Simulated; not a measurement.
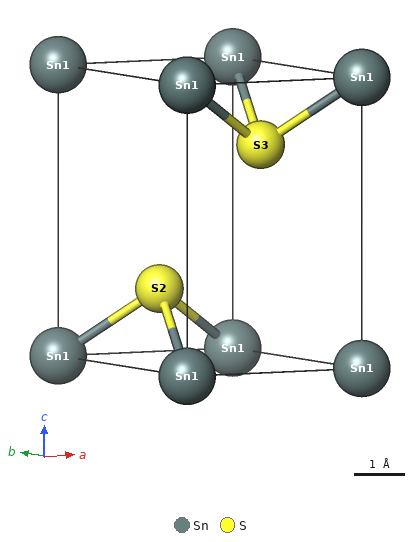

Fig. 1: The structure (ball-and-stick view of the cell of the calculation, seen at an oblique angle; atoms are numbered from 1 in the order of the input). An atom can appear more than once, as a periodic image. Near neighbours in the periodic cell (some may lie outside the picture): Sn has 6 S at 2.57 Å; S has 3 Sn at 2.57 Å.

SnS2: Wannier-function calculation

SnS2 (P-3m1, 3 atoms in the cell), computed with maximally localised Wannier functions of PBE bands, plane waves, PAW, no spin polarisation.

The structure derives from an entry of the Crystallography Open Database. The geometry comes from this level: r2scan-rvv10. It belongs to a series of runs on one base structure; here: cation s and anion p, disentangled. Figures and captions count atoms from 1; the log counts them from 0 in places.

## Log
```
scf.n_extra_bands = 7 over 13 filled bands (N_el = 26.0): the run solves 20 bands
Engine: dft, x86_64-unknown-linux-gnu
Pseudopotentials: kind: paw
Pseudopotential: Sn, paw, valence charge 14, recommended cutoff 420 eV (normal), Sn.paw
Pseudopotential: S, paw, valence charge 6, recommended cutoff 420 eV (normal), S.paw
Functional definition: PBE
  parameter kappa = 0.804
  parameter beta = 0.06672455060314922
  exchange = pbe_x(kappa = kappa, mu = beta*pi^2/3)
  correlation = pbe_c(beta = beta)
Crystal: 3 atoms, lattice volume = 69.191 Å³
Basis set: ecut = 420 eV, 1327 PW (Γ)
Bands: 20, of which v1, the nominal top of the filled ones, is band 13 counted from 1 (12 counted from 0)
Symmetry: 12 space group operations
Space group: P-3m1 (ITA 164), of the structure as read, at distance tolerance 4.1e-5 Å
k-points: 24 of 144
Non-local potential: Sn, projectors of the file, l = 0: 2, l = 1: 2, l = 2: 2, l = 3: 2
Non-local potential: S, projectors of the file, l = 0: 2, l = 1: 2, l = 2: 2
PAW form: soft (Blöchl's): semilocal exchange-correlation on the pseudo side does not see the compensation charge
PAW one-centre angular grid: Sn, 590 points (default); XC on 64 Gauss nodes
PAW one-centre angular grid: S, 110 points (default); XC on 64 Gauss nodes
Initial density: superposition of atomic densities (neutral atoms: chi_scale 0, normalization atom), corrected by the library's trained network
Initial wavefunctions: pseudopotential atomic-orbital guess
Functional: x = pbe(κ = 0.804, μ = 0.2195149727645171), c = pbe(β = 0.06672455060314922)
SCF iter   1: F=—  HF=-7829.425498 eV  |F-HF|=—  |Δ(HF+E_count)|=         —  Δρ=1.11e-3  dr2=4.23e-4  ethr=1.77e-3  ⟨swp⟩=5.0  Hψ=2127  notcnv=0  defer=115
preconditioner: auto → Resta (q_TF=auto, 2.318 Å⁻¹)  ε∞=2.6  [insulator: Δε(μ)=1.499 eV  Ē_g=17.731 eV  n_scr=22 (ndim 8)  ℏωp=22.8 eV  f_vac=0.027  ε∞_Penn≈2.6]
SCF iter   2: F=—  HF=-7829.424787 eV  |F-HF|=—  |Δ(HF+E_count)|=   7.11e-4  Δρ=6.05e-4  dr2=2.33e-4  ethr=1.63e-6  ⟨swp⟩=2.0  Hψ=1035  notcnv=0  defer=117
SCF iter   3: F=—  HF=-7829.424922 eV  |F-HF|=—  |Δ(HF+E_count)|=   1.35e-4  Δρ=3.05e-4  dr2=4.23e-5  ethr=8.94e-7  ⟨swp⟩=2.0  Hψ=789  notcnv=0  defer=117
SCF iter   4: F=—  HF=-7829.424919 eV  |F-HF|=—  |Δ(HF+E_count)|=   3.05e-6  Δρ=1.41e-4  dr2=1.06e-5  ethr=1.63e-7  ⟨swp⟩=2.0  Hψ=739  notcnv=0  defer=113
SCF iter   5: F=—  HF=-7829.424915 eV  |F-HF|=—  |Δ(HF+E_count)|=   4.06e-6  Δρ=1.78e-5  dr2=1.98e-7  ethr=4.08e-8  ⟨swp⟩=2.0  Hψ=735  notcnv=0  defer=115
SCF iter   6: F=-7829.424915 eV  HF=-7829.424915 eV  |F-HF|=4.37e-10  |Δ(HF+E_count)|=   2.20e-8  Δρ=1.65e-6  dr2=2.87e-9  ethr=3.85e-10  ⟨swp⟩=8.8  Hψ=2458  notcnv=0
SCF 1 converged in 6 iterations: F = -7829.424915 eV  dr2 = 2.87e-9
  greatest PAW one-centre occupation: 0.993 electrons in one spin orbital (limit 2), on the Sn atom at site 0 (counted from 0), in its partial waves of l = 2
```

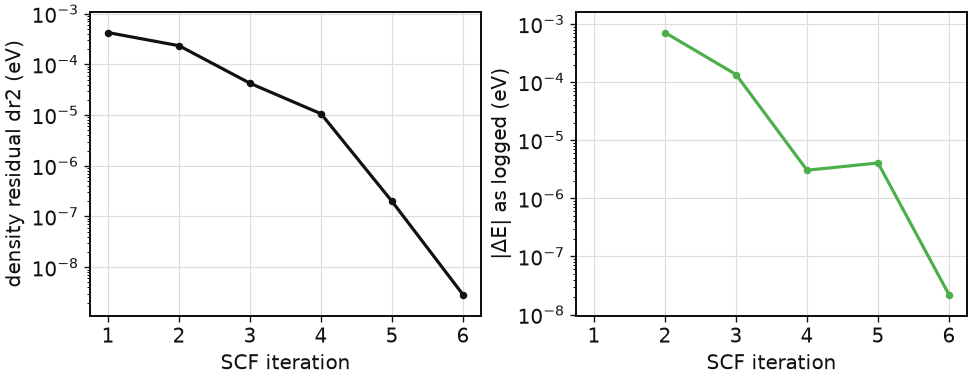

Fig. 2: Convergence of the self-consistent field: density residual dr2 and size of the energy change against the SCF iteration. The residual falls at every step.

```
NSCF: frozen V_eff on 93 k-points
NSCF: frozen V_eff on 27 k-points
the Wannier pass solved 27 of the 144 points of its mesh, and has the states at the others by symmetry: states obtained by the crystal's operations at points that were solved too leave a residual of 2.10e-13 eV (read by the count's bands and the next), within 1.11e-5 eV
NSCF: frozen V_eff on 27 k-points
the Wannier pass solved 27 of the 144 points of its mesh, and has the states at the others by symmetry: states obtained by the crystal's operations at points that were solved too leave a residual of 3.85e-13 eV (read by the count's bands and the next), within 1.11e-5 eV
NSCF: frozen V_eff on 27 k-points
the Wannier pass solved 27 of the 144 points of its mesh, and has the states at the others by symmetry: states obtained by the crystal's operations at points that were solved too leave a residual of 3.96e-13 eV (read by the count's bands and the next), within 1.11e-5 eV
SCF converged after 6 iterations
Free energy (F): -7829.424915 eV
Harris-Foulkes:  -7829.424915 eV  (|F-HF|=4.37e-10)
Internal energy: -7829.424915 eV  (E = F + TS)
E sigma→0 (E₀):  -7829.424915 eV
Fermi energy:    6.234837 eV
--- Per-component energies (eV) ---
  E_band       = -124.986520
  E_kinetic    = 401.131366
  E_local      = -1635.049949  (includes V_loc(G=0)·N_el)
  E_nonlocal   = 27.064896
  E_hartree    = 863.012147
  E_xc         = -574.914565
  E_vxc        = -269.032940  (∫ρ·V_xc dr)
  E_paw        = -5343.371368  (= ΣΔE_a)
  E_vpaw       = -375.121999  (= ΣTr[D̂ρ^β])
  E_aug_tail   = 0.000002  (compensation charges beyond the density's cutoff)
  E_ewald      = -1567.297445
  E_smearing   = -0.000000  (= −TS)
  E_closure    = 0.000000  (closes the sum)
  Σ components = -7829.424915   (vs F -7829.424915, Δ=0.00e0)
--- Band table (eV; the first three rows and the last of 24) ---
  k-point 0: bands = ["-14.6677", "-14.6677", "-14.6263", "-14.5994", "-14.5994", "-7.4861", "-5.4633", "0.7537", "5.6089", "5.6089", "5.9040", "5.9040", "6.2348", "8.1789", "9.8937", "11.6542", "11.6542", "15.1071", "15.6972", "15.6972"]
  k-point 1: bands = ["-14.6677", "-14.6677", "-14.6262", "-14.5994", "-14.5994", "-7.4193", "-5.6162", "1.1669", "5.3099", "5.5681", "5.5681", "5.9657", "5.9657", "8.8220", "9.9294", "11.5402", "11.5402", "15.1977", "15.4266", "15.4266"]
  k-point 2: bands = ["-14.6677", "-14.6677", "-14.6261", "-14.5994", "-14.5994", "-7.3425", "-5.7739", "1.7036", "4.4692", "5.5372", "5.5372", "6.0178", "6.0178", "9.2603", "9.9593", "11.4326", "11.4326", "15.1476", "15.2147", "15.2147"]
  k-point 23: bands = ["-14.6907", "-14.6907", "-14.5987", "-14.5987", "-14.5756", "-5.0255", "-5.0255", "-0.8215", "2.2729", "2.2729", "2.7592", "5.9004", "5.9004", "9.2862", "11.7120", "11.7120", "13.3966", "14.8767", "15.7189", "15.8183"]
Wannier search: line search 1 of at most 3000: gauge-dependent spread (as the search counts it) 0.5309734 Å², largest recent change 3.9e-1 Å² and fall left 2.2e-4 Å² against conv_tol 1.0e-8 Å², 0 stops escaped
```

## File wannier.spreads.toml
```
omega_i_ang2 = 15.27304489221386
omega_d_ang2 = 0.0157122140246587
omega_od_ang2 = 0.5140545934341406
omega_total_ang2 = 15.80281169967266
least_projectability = 0.32014752726990436
b_vectors_match_mmn = true
n_iter = 36
converged = true
rejected_fitted_steps = 0
dis_converged = true
dis_n_iter = 72
dis_n_moved = 0
dis_level_miss = 0.00610919610457407

[[wannier]]
r = [1.83916035250345, 1.0516987263047413, 4.565257032522261]
spread = 2.0563756764862653

[[wannier]]
r = [-0.008782160873537004, 2.1186102377789777, 1.3965476898309752]
spread = 2.056375949547479

[[wannier]]
r = [-0.031978519575089084, 2.0459093587481236, 1.2691893758268407]
spread = 2.1358182580861724

[[wannier]]
r = [1.862356028791315, 1.124400360669199, 4.6926155698029905]
spread = 2.1358183099828594

[[wannier]]
r = [0.04257434114643189, 2.1750510192781696, 1.269189168119752]
spread = 2.135818606060007

[[wannier]]
r = [1.787806210914188, 0.9952572760748831, 4.692615892696442]
spread = 2.135818719975557

[[wannier]]
r = [-0.0000000008771717016222944, -0.00000002486886193576434, 0.000000009879458959772636]
spread = 3.146786179534227

[[curvature_check]]
after_line_search = 10
omega_tilde_before_ang2 = 0.5299646376878752
krylov_steps = 28
lowest_ritz_value_ang2 = -0.002982914247389652
residual_ang2 = 3.16754464356566e-17
settled = true
first_negative_step = 4
curvature_along_ang2 = -0.0029124039967310645
angle_rad = 0.1863417646163248
omega_tilde_after_ang2 = 0.5299025881428954
outcome = "escaped"

[[curvature_check]]
after_line_search = 36
omega_tilde_before_ang2 = 0.5297668074587993
krylov_steps = 21
lowest_ritz_value_ang2 = 0.003060273399546057
residual_ang2 = 4.1028661475784784e-11
settled = true
outcome = "no-negative-curvature"
```

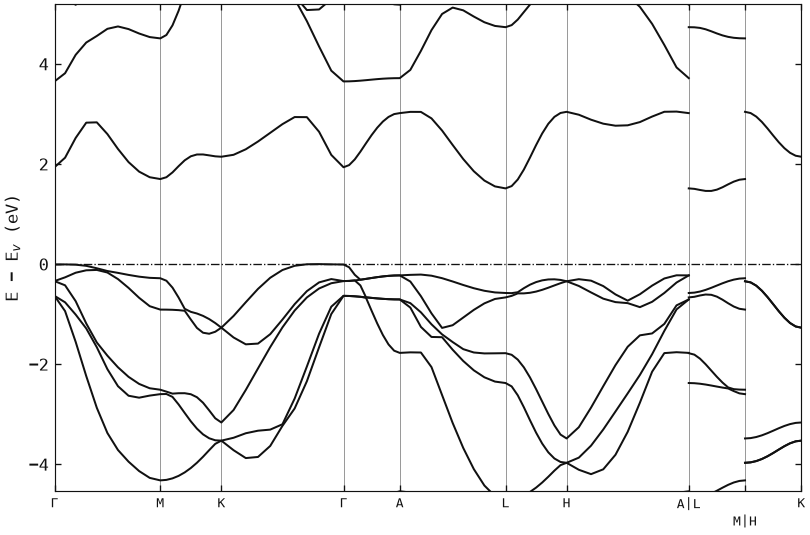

Fig. 3: Band structure along Γ–M–K–Γ–A–L–H–A|L–M|H–K, with energies from the valence-band top. There is a gap of 1.46 eV on this path, indirect, from between K and Γ to between L and M.

The run was set up as follows.

## Input
```yaml
crystal:
  lattice:
    - [3.6607574677, 0.0, 0.0]
    - [-1.8303787338, 3.1703089641, 0.0]
    - [0.0, 0.0, 5.9618049167]
  atoms:
    - { symbol: Sn, position: [0.0, 0.0, 0.0] }
    - { symbol: S, position: [0.3333333333, 0.6666666667, 0.2455903392] }
    - { symbol: S, position: [0.6666666667, 0.3333333333, 0.7544096608] }
kpoints:
  mp_grid: { grid: [6, 6, 4] }
  band_path:
    path:
      - [[0.0, 0.0, 0.0], [0.5, -2.825669884157e-17, 2.878983204105e-18], [0.3333333333333, 0.3333333333333, 1.91932213607e-18], [0.0, 0.0, 0.0], [1.377152369288e-36, 9.637745221736e-37, 0.5], [0.5, -2.853186987858e-17, 0.5], [0.3333333333333, 0.3333333333333, 0.5], [1.377152369288e-36, 9.637745221736e-37, 0.5]]
      - [[0.5, -2.853186987858e-17, 0.5], [0.5, -2.825669884157e-17, 2.878983204105e-18]]
      - [[0.3333333333333, 0.3333333333333, 0.5], [0.3333333333333, 0.3333333333333, 1.91932213607e-18]]
    npoints: 10
hamiltonian:
  xc: pbe
scf:
  occupations: { method: fixed }
  n_extra_bands: 7
output:
  forces: false
  stress: false
  eigenvalues: true
  wannier:
    kmesh: [6, 6, 4]
    projections: [{ species: Sn, l: s, shell: 5 }, { species: S, l: p, shell: 3 }]
    minimise: true
    write_hr: true
    conv_tol: 1.0e-08
    max_iter: 3000
    disentanglement: { window: [-3.77, 19.73], frozen_window: [-0.77, 8.53] }
```

## File wannier.win
```
! dft wannier90 interface
! projections by site (counted from 0) and shell: 0 5S, 1 3P, 2 3P
! states of the run's bands (counted from 1): 1-27
num_bands = 27
num_wann  = 7
num_iter  = 2000
conv_tol = 1e-8
conv_window = 5
dis_win_min = -3.77
dis_win_max = 19.73
dis_froz_min = -0.77
dis_froz_max = 8.53
dis_num_iter = 10000
guiding_centres = true
write_hr = true

begin unit_cell_cart
Ang
        3.660757467687419  -2.8867608068881774e-11                      0.0
      -1.8303787338187094       3.1703089641253297                      0.0
                      0.0                      0.0             5.9618049167
end unit_cell_cart

begin atoms_frac
Sn                       0.0                      0.0                      0.0
S         0.3333333333333333       0.6666666666666666             0.2455903392
S         0.6666666666666666       0.3333333333333333             0.7544096608
end atoms_frac

mp_grid = 6 6 4
```

Launched with:
```bash
dft run input.yaml --threads 4 --pin off --max-ram 3686MiB --backend cpu --events-out ev --progress --plain --runs-dir out
```

## Key numbers

| quantity | value |
| --- | --- |
| outcome | converged |
| space group (tolerance 0.01 Å) | P-3m1 (164) |
| electrons treated | 26 |
| free energy | −7829.4249 eV |
| total spread of the Wannier functions | 15.803 Å² |
| Fermi energy | 6.235 eV |
| gap on the k-point mesh | 1.50 eV |
| hardware | 4 threads of AMD EPYC (Zen 5), 16 GiB of memory available, shared host |
| wall time | 1.9 s (CPU time 6.2 s) |
| peak memory | 0.47 GiB |
